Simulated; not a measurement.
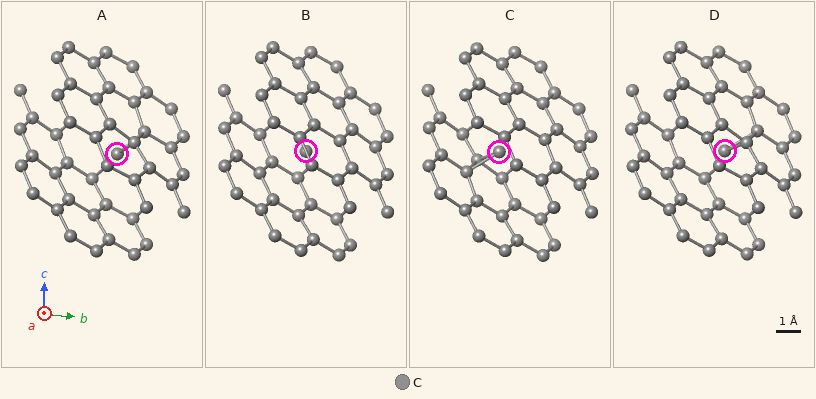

4 geometries from a converged minimum-energy path of a defect cell of composition C (33 atoms in the cell), shuffled. A ball-and-stick model of the atoms within 4.9 Å of the middle of the path, seen along the a axis. The moving atom is ringed, with any periodic copies. Bonds to atoms that aren't drawn are left out.

All numbers below come from an electronic-structure code, DFT PBE+D3(BJ), scalar-relativistic, plane waves, PAW. Run with plane-wave cutoff 420 eV; k-point mesh 2 × 2 × 2; Gaussian smearing 0.02 eV; 5 movable images; climbing image.

**Which frame is the top of the path?**

B. In order along the path, whose images run from 0 to 6: A (image 0, 0.00 eV), D (image 1, +0.15 eV), B (image 3, +1.15 eV), C (image 5, +0.15 eV). A C atom travels furthest, 1.36 Å from end to end, roughly along [−1 −3 0], on a path that bends up to 0.18 Å away from the straight line. At the highest image its nearest neighbour (C) is 1.99 Å away, against 1.48 Å at the start, and the surrounding atoms stand up to 0.11 Å off the mean of their end positions. Breaking: 2 C–C (1.48–1.52 → 2.59–2.80 Å). Forming: 2 C–C (2.59–2.80 → 1.48–1.52 Å).

Limits of the set-up: the periodic images lie only 6.6 Å apart, so the values are limited by the cell's size.

The run took 2.7 min on 4 threads of Intel(R) Xeon(R) Processor @ 2.70GHz (shared host), peak memory 1.4 GiB.
